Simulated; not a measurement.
# Single-point calculation of Si16BO31 (charge −1) (part 1 of 2)

System: Si16BO31 (defect cell, 48 atoms in the cell, total charge −1).
Method: DFT PBE, scalar-relativistic, plane waves, PAW, spin-polarised.

The structure derives from an entry of the Crystallography Open Database.

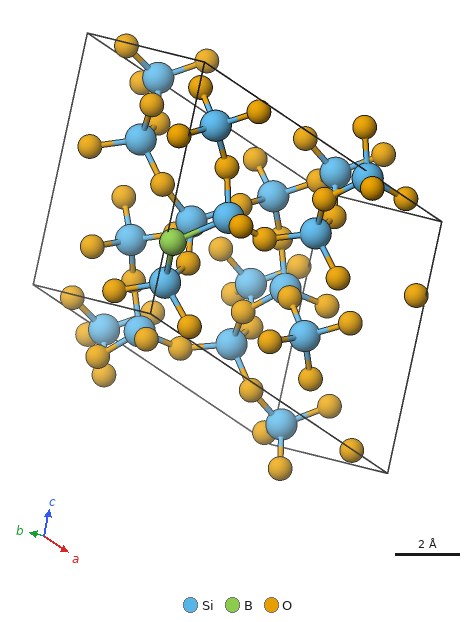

**Figure 1.** The input geometry (ball-and-stick view of the cell of the calculation, seen slightly off an axis; bonded neighbours outside the cell are drawn too). An atom can appear more than once, as a periodic image. Near neighbours in the periodic cell (some may lie outside the picture): Si has 4 O at 1.62 to 1.64 Å; Si has 1 B at 1.94 to 1.95 Å and 3 O at 1.64 to 1.65 Å; B has 2 Si at 1.94 to 1.95 Å; O has 2 Si at 1.62 to 1.65 Å.

The input
```yaml
crystal:
  lattice:
    - [-4.9329, 4.9329, 6.4645]
    - [4.9329, -4.9329, 6.4645]
    - [4.9329, 4.9329, -6.4645]
  atoms:
    - { symbol: Si, position: [0.6551200914, 0.1530820092, 0.3093732042] }
    - { symbol: Si, position: [0.1678967299, 0.6562797208, 0.3242357457] }
    - { symbol: Si, position: [0.1682124506, 0.1680944472, 0.8343766954] }
    - { symbol: Si, position: [0.6571776891, 0.6552499172, 0.8079144587] }
    - { symbol: Si, position: [0.7870320698, 0.4767266137, 0.0042198001] }
    - { symbol: Si, position: [0.2799682044, 0.9633066308, 0.0032414653] }
    - { symbol: Si, position: [0.2837380371, 0.4521029829, 0.4941311073] }
    - { symbol: Si, position: [0.7899353102, 0.9754302469, 0.5068459357] }
    - { symbol: Si, position: [0.0636280231, 0.0756519061, 0.1550842421], spin: 0.2 }
    - { symbol: Si, position: [0.595090319, 0.5994060443, 0.1871920544] }
    - { symbol: Si, position: [0.5912133502, 0.1017558585, 0.6827339168] }
    - { symbol: Si, position: [0.0951301395, 0.5916285349, 0.6843921837] }
    - { symbol: Si, position: [0.7070238161, 0.0312149827, -0.0168683855] }
    - { symbol: Si, position: [0.2211201048, 0.5420709849, 0.0074794341] }
    - { symbol: Si, position: [0.2250605109, 0.0286535196, 0.5207282368], spin: 0.2 }
    - { symbol: Si, position: [0.7182705027, 0.5291935638, 0.493633962] }
    - { symbol: B, position: [0.028522727, 0.0051504735, 0.3023689573], spin: 0.35 }
    - { symbol: O, position: [0.584250781, 0.5372651781, 0.3158832689] }
    - { symbol: O, position: [0.5707760952, 0.0455784415, 0.8122163585] }
    - { symbol: O, position: [0.0853508011, 0.5399346207, 0.8216714621] }
    - { symbol: O, position: [0.6532545277, 0.3377580427, 0.4396724571] }
    - { symbol: O, position: [0.1918141705, 0.8406730897, 0.4876415771], spin: 0.2 }
    - { symbol: O, position: [0.1657396489, 0.3528994052, 0.963401251] }
    - { symbol: O, position: [0.6440047269, 0.8372622983, 0.9254295192] }
    - { symbol: O, position: [0.4663386561, 0.0088494372, 0.1834293416] }
    - { symbol: O, position: [0.9711153076, 0.5244604283, 0.1877038935] }
    - { symbol: O, position: [0.9761947357, 0.0254667197, 0.68862646] }
    - { symbol: O, position: [0.4729170602, 0.5015323398, 0.6727070909] }
    - { symbol: O, position: [0.6438399386, 0.4663462766, 0.0506198801] }
    - { symbol: O, position: [0.1280340492, 0.9426061888, 0.036370822], spin: 0.2 }
    - { symbol: O, position: [0.1499027479, 0.4568687661, 0.5562510934] }
    - { symbol: O, position: [0.6483205046, 0.9683657513, 0.5564086989] }
    - { symbol: O, position: [0.7959239615, 0.1149497408, 0.4539566539] }
    - { symbol: O, position: [0.295230347, 0.5868797716, 0.4367720916] }
    - { symbol: O, position: [0.2932965988, 0.1181333568, 0.974706021] }
    - { symbol: O, position: [0.7975612424, 0.6238215744, 0.9615478898] }
    - { symbol: O, position: [0.713401221, 0.1588440502, 0.1751786367] }
    - { symbol: O, position: [0.2192417273, 0.67639146, 0.1910547683] }
    - { symbol: O, position: [0.2462238215, 0.1765153391, 0.7170739756], spin: 0.2 }
    - { symbol: O, position: [0.7223308486, 0.6638525294, 0.6807203539] }
    - { symbol: O, position: [0.8901016311, 0.0884968802, 0.0111839833], spin: 0.2 }
    - { symbol: O, position: [0.4107915959, 0.6004886576, 0.0536451242] }
    - { symbol: O, position: [0.4036845372, 0.0920827332, 0.5415633313], spin: 0.2 }
    - { symbol: O, position: [0.9086054259, 0.581140545, 0.5394904191] }
    - { symbol: O, position: [0.2186390875, 0.2630686122, 0.3085650172], spin: 0.2 }
    - { symbol: O, position: [0.7396974816, 0.7891252666, 0.3245963207] }
    - { symbol: O, position: [0.733659448, 0.2931309725, 0.8164702006] }
    - { symbol: O, position: [0.2336112725, 0.783927668, 0.8145267791] }
magnetization:
  spin_polarized: true
total_charge: -1
basis:
  ecutwfc: 420
  fft_grid_basis: typed
kpoints:
  mp_grid: { grid: [2, 2, 2] }
hamiltonian:
  xc: pbe
  pseudopotentials: { kind: paw }
scf:
  occupations: { method: gaussian, width: 0.05 }
output:
  forces: true
  stress: false
  eigenvalues: true
  bader: true
  write_density: true
  volumetric_format: npy
  populations: true
```

Hardware: 4 threads of Arm Neoverse V1, 24 GiB of memory available, shared host.

Command:
```bash
dft run input.yaml --threads 4 --pin off --max-ram 10240MiB --backend cpu --events-out ev --progress --plain --runs-dir out
```

Output
```
Engine: dft, aarch64-unknown-linux-gnu
Pseudopotentials: kind: paw
Pseudopotential: Si, paw, valence charge 4, recommended cutoff 420 eV (normal), Si.paw
Pseudopotential: B, paw, valence charge 3, recommended cutoff 420 eV (normal), B.paw
Pseudopotential: O, paw, valence charge 6, recommended cutoff 420 eV (normal), O.paw
Functional definition: PBE
  parameter kappa = 0.804
  parameter beta = 0.06672455060314922
  exchange = pbe_x(kappa = kappa, mu = beta*pi^2/3)
  correlation = pbe_c(beta = beta)
Crystal: 48 atoms, lattice volume = 629.216 Å³
Basis set: ecut = 420 eV, 12345 PW (Γ), exchange–correlation on 128×128×128 points (8 copies of the dense FFT grid, shifted against one another)
Bands: 176, of which v1, the nominal top of the filled ones, is band 127 counted from 1 (126 counted from 0)
Symmetry: 1 space group operations
Space group: P1 (ITA 1), of the structure as read, at distance tolerance 8.6e-5 Å
Magnetic group: BNS 1.1 (UNI 1), of the structure as read, at distance tolerance 8.6e-5 Å
k-points: 8
Non-local potential: Si, projectors of the file, l = 0: 2, l = 1: 2, l = 2: 2
Non-local potential: B, projectors of the file, l = 0: 2, l = 1: 2, l = 2: 1
Non-local potential: O, projectors of the file, l = 0: 2, l = 1: 2, l = 2: 1
PAW form: soft (Blöchl's): semilocal exchange-correlation on the pseudo side does not see the compensation charge
PAW one-centre angular grid: Si, 110 points (default); XC on 64 Gauss nodes
PAW one-centre angular grid: B, 110 points (default); XC on 64 Gauss nodes
PAW one-centre angular grid: O, 110 points (default); XC on 64 Gauss nodes
Initial density: superposition of atomic densities (chi_scale 0.1, normalization cell, long waves kept (reshape's long-wave potential 0.38 eV rms))
Starting moments: Σ|m| = 1.95 μB on 9 of 48 sites
Initial wavefunctions: pseudopotential atomic-orbital guess
Functional: x = pbe(κ = 0.804, μ = 0.2195149727645171), c = pbe(β = 0.06672455060314922)
SCF iter   1: F=—  HF=-27985.162094 eV  |F-HF|=—  |Δ(HF+E_count)|=         —  Δρ=5.93e-2 (↑5.66e-2 ↓5.93e-2)  dr2=8.48e1  dr2_m=2.49e-1  M=0.946 μB ∫|m|=1.062 μB  β_m=0.30  ethr=3.10e-3  ⟨swp⟩=6.4  Hψ=12253  notcnv=0  defer=262
preconditioner: auto → Kerker (q_TF=auto, 2.345 Å⁻¹)  [metal: Δε(μ)=0.000 eV  Ē_g=17.362 eV  σ=0.050 eV  W_gap=0.00  n_scr=136 (ndim 8)  ℏωp=23.6 eV  f_vac=0.028  D(μ)=22.18/eV (n_scr^D=168)]
spin=Collinear: Kerker preconditioning applied to the charge; magnetization (m = ρ↑ − ρ↓) channel mixes plain (no charge-response kernel on spin).
SCF iter   2: F=—  HF=-27968.981961 eV  |F-HF|=—  |Δ(HF+E_count)|=    1.62e1  Δρ=3.40e-2 (↑3.40e-2 ↓3.30e-2)  dr2=3.23e1  dr2_m=4.16e-1  M=1.962 μB ∫|m|=2.020 μB  β_m=0.30  ethr=3.10e-3  ⟨swp⟩=2.2  Hψ=5237  notcnv=0  defer=671
preconditioner: auto → Resta (q_TF=auto, 2.345 Å⁻¹)  ε∞=3.0  [insulator: Δε(μ)=0.123 eV  Ē_g=16.831 eV  σ=0.050 eV  W_gap=0.92  n_scr=136 (ndim 8)  ℏωp=23.6 eV  f_vac=0.027  D(μ)=2.54/eV (n_scr^D=8)  ε∞_Penn≈3.0]
spin=Collinear: Resta preconditioning applied to the charge; magnetization (m = ρ↑ − ρ↓) channel mixes plain (no charge-response kernel on spin).
SCF iter   3: F=—  HF=-27961.382383 eV  |F-HF|=—  |Δ(HF+E_count)|=    7.60e0  Δρ=1.72e-2 (↑1.72e-2 ↓1.58e-2)  dr2=5.72e0  dr2_m=1.86e-1  M=2.000 μB ∫|m|=2.052 μB  β_m=0.30  ethr=3.10e-3  ⟨swp⟩=3.9  Hψ=6688  notcnv=0  defer=653
SCF iter   4: F=—  HF=-27960.414178 eV  |F-HF|=—  |Δ(HF+E_count)|=   9.68e-1  Δρ=6.38e-3 (↑6.38e-3 ↓5.96e-3)  dr2=5.54e-1  dr2_m=7.03e-2  M=2.000 μB ∫|m|=2.044 μB  β_m=0.30  ethr=2.25e-3  ⟨swp⟩=3.1  Hψ=3507  notcnv=0  defer=659
SCF iter   5: F=—  HF=-27960.511109 eV  |F-HF|=—  |Δ(HF+E_count)|=   9.69e-2  Δρ=3.56e-3 (↑3.56e-3 ↓3.50e-3)  dr2=1.77e-1  dr2_m=3.73e-2  M=2.000 μB ∫|m|=2.044 μB  β_m=0.30  ethr=2.18e-4  ⟨swp⟩=2.5  Hψ=3831  notcnv=0  defer=682
SCF iter   6: F=—  HF=-27960.580012 eV  |F-HF|=—  |Δ(HF+E_count)|=   6.89e-2  Δρ=2.47e-3 (↑2.47e-3 ↓2.03e-3)  dr2=1.82e-2  dr2_m=2.51e-2  M=2.000 μB ∫|m|=2.044 μB  β_m=0.30  ethr=6.95e-5  ⟨swp⟩=2.3  Hψ=3362  notcnv=0  defer=682
SCF iter   7: F=—  HF=-27960.612657 eV  |F-HF|=—  |Δ(HF+E_count)|=   3.26e-2  Δρ=1.66e-3 (↑1.66e-3 ↓1.60e-3)  dr2=5.41e-3  dr2_m=1.37e-2  M=2.000 μB ∫|m|=2.045 μB  β_m=0.30  ethr=7.17e-6  ⟨swp⟩=2.0  Hψ=4217  notcnv=0  defer=682
SCF iter   8: F=—  HF=-27960.629434 eV  |F-HF|=—  |Δ(HF+E_count)|=   1.68e-2  Δρ=1.16e-3 (↑1.13e-3 ↓1.16e-3)  dr2=6.18e-4  dr2_m=7.35e-3  M=2.000 μB ∫|m|=2.046 μB  β_m=0.30  ethr=2.13e-6  ⟨swp⟩=2.2  Hψ=3763  notcnv=0  defer=682
Mixer restart at iter 8: flushing history
spin-set hold released at iteration 8 (site moments contracting): the magnetisation degrees of freedom join the quasi-Newton model from the next iteration; the mixer history was flushed
SCF iter   9: F=—  HF=-27960.638082 eV  |F-HF|=—  |Δ(HF+E_count)|=   8.65e-3  Δρ=8.65e-4 (↑8.56e-4 ↓8.65e-4)  dr2=3.47e-4  dr2_m=4.19e-3  M=2.000 μB ∫|m|=2.047 μB  β_m=0.65  ethr=2.43e-7  ⟨swp⟩=3.1  Hψ=3911  notcnv=0  defer=682
SCF iter  10: F=—  HF=-27960.649043 eV  |F-HF|=—  |Δ(HF+E_count)|=   1.10e-2  Δρ=9.08e-5 (↑7.64e-5 ↓9.08e-5)  dr2=7.57e-5  dr2_m=1.86e-5  M=2.000 μB ∫|m|=2.050 μB  β_m=0.63  ethr=1.37e-7  ⟨swp⟩=3.5  Hψ=5684  notcnv=0  defer=682
SCF iter  11: F=—  HF=-27960.649663 eV  |F-HF|=—  |Δ(HF+E_count)|=   6.20e-4  Δρ=4.10e-5 (↑3.23e-5 ↓4.10e-5)  dr2=1.03e-5  dr2_m=5.25e-6  M=2.000 μB ∫|m|=2.050 μB  β_m=0.74  ethr=2.98e-8  ⟨swp⟩=2.0  Hψ=4275  notcnv=0  defer=682
SCF iter  12: F=—  HF=-27960.649674 eV  |F-HF|=—  |Δ(HF+E_count)|=   1.13e-5  Δρ=1.18e-5 (↑1.11e-5 ↓1.18e-5)  dr2=1.57e-6  dr2_m=5.34e-7  M=2.000 μB ∫|m|=2.050 μB  β_m=0.78  ethr=4.05e-9  ⟨swp⟩=2.5  Hψ=3783  notcnv=0  defer=682
SCF iter  13: F=—  HF=-27960.649675 eV  |F-HF|=—  |Δ(HF+E_count)|=   1.39e-6  Δρ=3.04e-6 (↑2.80e-6 ↓3.04e-6)  dr2=1.69e-7  dr2_m=1.57e-8  M=2.000 μB ∫|m|=2.050 μB  β_m=0.79  ethr=6.19e-10  ⟨swp⟩=3.0  Hψ=3958  notcnv=0  defer=682
SCF iter  14: F=—  HF=-27960.649675 eV  |F-HF|=—  |Δ(HF+E_count)|=   8.49e-8  Δρ=1.50e-6 (↑1.50e-6 ↓1.37e-6)  dr2=4.07e-8  dr2_m=1.49e-9  M=2.000 μB ∫|m|=2.050 μB  β_m=0.75  ethr=3.94e-11  ⟨swp⟩=16.8  Hψ=20027  notcnv=0
SCF iter  15: F=-27960.649675 eV  HF=-27960.649675 eV  |F-HF|=2.34e-9  |Δ(HF+E_count)|=   4.51e-9  Δρ=3.81e-7 (↑3.50e-7 ↓3.81e-7)  dr2=3.73e-9  dr2_m=2.11e-10  M=2.000 μB ∫|m|=2.050 μB  ethr=1.60e-11  ⟨swp⟩=3.3  Hψ=6706  notcnv=0
SCF 1 converged in 15 iterations: F = -27960.649675 eV  dr2 = 3.73e-9
  greatest PAW one-centre occupation: 0.868 electrons in one spin orbital (limit 2), on the O atom at site 42 (counted from 0), in its partial waves of l = 0
```

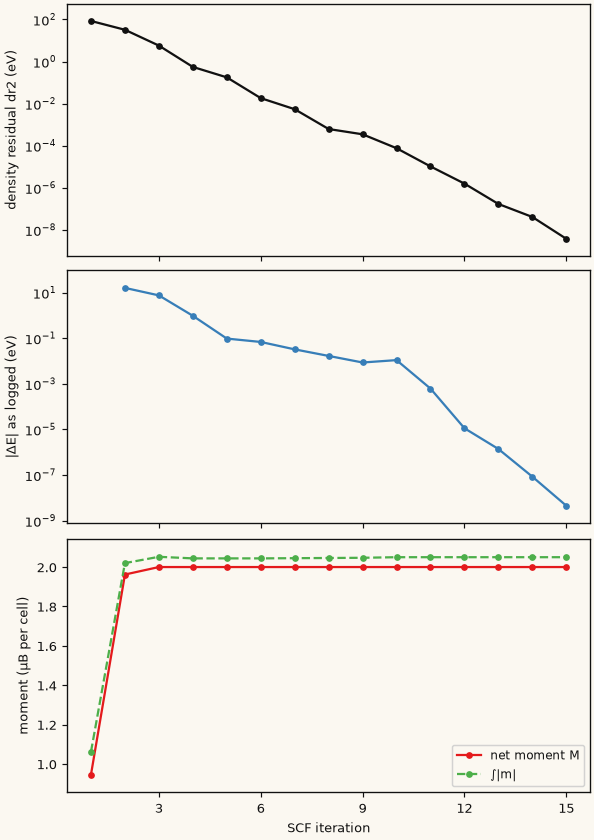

**Figure 2.** Convergence of the self-consistent field: density residual dr2, size of the energy change and magnetic moment against the SCF iteration. The residual falls at every step. The net moment goes from 0.9 to 2.0 μB per cell.

```
SCF converged after 15 iterations
Magnetization: 2.0000 μB (128.0000 up, 126.0000 down)
Absolute magnetization: 2.0514 μB (∫|ρ↑−ρ↓|, with the PAW one-centre terms)
Spin contamination: 0.0066 ħ² per cell (⟨S²⟩ above its minimum at these occupations)
Per-site moments (μB) at R_I (Å): [(0.0002117140153494307, 0.6695980095579006), (-9.666255279229801e-5, 0.6682686448893216), (0.0005336681626834497, 0.6686124949684775), (0.00015618264786686157, 0.6690252634127603), (0.00033955243561460886, 0.6695150762626836), (0.0012589216681146342, 0.6690587263178807), (0.00021507716475699186, 0.6676685599092241), (-2.747107386651866e-5, 0.669655983799712), (0.008205270164468764, 0.6763026024887014), (0.00025574498383916695, 0.6690321620327889), (0.0017376056528053989, 0.6703038518366387), (0.00015652947256903664, 0.6706720149541703), (6.589602550901857e-5, 0.6684632193807376), (0.00013041153902263036, 0.670891004020076), (0.006901063490316132, 0.6763759258216808), (8.337837954240078e-5, 0.6691197097243051), (0.5700220090188132, 0.801751713071553), (0.000552392571892424, 0.6692647544764153), (0.00020119190894276175, 0.6684632193807376), (0.0002024041806184371, 0.670891004020076), (0.000465614592649519, 0.6693407037301166), (0.01558458950824326, 0.6698580637787422), (0.00025139473815217464, 0.6697030976876264), (0.008713194079589648, 0.6697564247795943), (0.0004282246074641778, 0.6724000761595673), (0.0007773943655711943, 0.6703402700312215), (0.0012684558641880986, 0.669655983799712), (0.0007309314219406689, 0.6718853196000262), (0.0003201677767839238, 0.6690321620327889), (0.01671411318856384, 0.6728809857995214), (0.0034605769653901727, 0.6707740457560755), (0.0009005416776975412, 0.6706062655612963), (0.011552732634530381, 0.6713493798610347), (0.0011114974748581926, 0.6682686448893216), (0.001325039916666336, 0.6686124949684775), (0.010632540849550641, 0.6738707592016692), (0.006057573191266772, 0.6716555690174452), (0.0022671575659953358, 0.6717694324309486), (0.011979205933129247, 0.6702265346761381), (0.0006457891100464343, 0.6690252634127603), (0.005362822856606137, 0.6768121968283105), (0.0003019308595140122, 0.6706854098558721), (0.014738717435991212, 0.6703038518366387), (0.0001752010219177314, 0.6706720149541703), (0.025469900052552782, 0.6676685599092241), (0.005165989424414082, 0.6700311299901192), (0.0012434486822313748, 0.6704919616252542), (0.001046085187018937, 0.6711889853067521)]
Free energy (F): -27960.649675 eV
Harris-Foulkes:  -27960.649675 eV  (|F-HF|=2.34e-9)
Internal energy: -27960.649675 eV  (E = F + TS)
E sigma→0 (E₀):  -27960.649675 eV
Fermi energy:    7.415984 eV
--- Per-component energies (eV) ---
  E_band       = -1140.066420
  E_kinetic    = 6313.088615
  E_local      = -15870.497327  (includes V_loc(G=0)·N_el)
  E_nonlocal   = 1889.986879
  E_hartree    = 5731.709558
  E_xc         = -3234.894530
  E_vxc        = -3748.105464  (∫ρ·V_xc dr)
  E_paw        = -13216.475073  (= ΣΔE_a)
  E_vpaw       = -1188.037078  (= ΣTr[D̂ρ^β])
  E_aug_tail   = 0.080011  (compensation charges beyond the density's cutoff)
  E_ewald      = -9573.647807
  E_smearing   = -0.000000  (= −TS)
  E_closure    = -0.000000  (closes the sum)
  E_deformation_potential = -11.494763  (in the stress; not in F)
  Σ components = -27960.649675   (vs F -27960.649675, Δ=0.00e0)
--- Forces (eV/Å), atoms counted from 1 ---
  atom   1  Si    -0.38574065     0.25860537     0.12119948
  atom   2  Si     0.91446161    -0.24786873     0.31703137
  atom   3  Si    -0.63761351    -0.08260688     0.58620725
  atom   4  Si     0.38812058     0.45424889     0.03204121
  atom   5  Si     0.11610158    -0.07985882     0.47645385
  atom   6  Si     0.49234913    -0.33009618    -0.52695476
  atom   7  Si    -0.83087375    -0.22434099    -0.60104721
  atom   8  Si    -0.08807284     0.03947262     0.45789858
  atom   9  Si     1.18263236     1.59102445    -2.86799758
  atom  10  Si    -0.00512874    -0.00344864     0.22482685
  atom  11  Si     0.12641415    -0.51325195    -0.27849687
  atom  12  Si    -0.30626802     0.17035281     0.20015501
  atom  13  Si    -0.18149455     0.89341947     0.36952877
  atom  14  Si     0.20583435    -0.03649421    -0.18792057
  atom  15  Si    -0.41984730    -3.36217967     0.12858481
  atom  16  Si     0.10693285     0.10342670    -0.08627763
  atom  17  B     -0.20391104     0.22507109     0.76485616
  atom  18  O     -0.01460365     0.00006846    -0.01623501
  atom  19  O      0.02030031     0.01144606    -0.02474498
  atom  20  O      0.00351582     0.00483200    -0.00438437
  atom  21  O      0.11051985    -0.04096430     0.08116602
  atom  22  O     -0.53605688     1.03796118    -0.63163935
  atom  23  O      0.15528533    -0.03402732     0.02490368
  atom  24  O     -0.12668910    -0.30539510    -0.17206210
  atom  25  O     -0.03551504     0.08644665     0.08414010
  atom  26  O     -0.13176154    -0.06785742    -0.16954745
  atom  27  O      0.08560253    -0.05424140    -0.17990304
  atom  28  O      0.07239952     0.08133718     0.10402674
  atom  29  O      0.10794036     0.01326336    -0.13364677
  atom  30  O     -1.03759821     0.03042255     1.05488841
  atom  31  O      0.48814251    -0.07336451     0.10436363
  atom  32  O     -0.12708787     0.08491302     0.01212576
  atom  33  O      0.25096749    -0.18141056    -0.27910535
  atom  34  O     -0.02214236     0.04653141     0.08185824
  atom  35  O      0.02028189     0.10800956     0.05750516
  atom  36  O     -0.39700903    -0.19680053    -0.42822702
  atom  37  O      0.29220218    -0.26560403    -0.18289501
  atom  38  O     -0.43140370     0.09112551     0.07148803
  atom  39  O      1.01651085     0.92285713    -0.49913609
  atom  40  O     -0.22881201    -0.11458952     0.09614060
  atom  41  O     -0.05472093    -1.08198252     0.22527912
  atom  42  O     -0.01675047     0.04902569     0.03076368
  atom  43  O     -0.15186324     0.99578758     0.58109738
  atom  44  O      0.04221106    -0.11805560    -0.07293658
  atom  45  O      0.35635820     0.03478172     1.32153778
  atom  46  O     -0.05903052    -0.05359873    -0.30063401
  atom  47  O      0.00261874     0.09958978     0.04879589
  atom  48  O     -0.12771080     0.03402950    -0.01506400
  max |Σ_I F_I| component: 1.21e-5 eV/Å
--- Band table (eV; the first three rows and the last of 16) ---
```

Cost: the run behind this (48 atoms in its input) took 3.8 min of wall time on 4 threads of Arm Neoverse V1. The machine was shared, so the time is rough. The program was a development build.
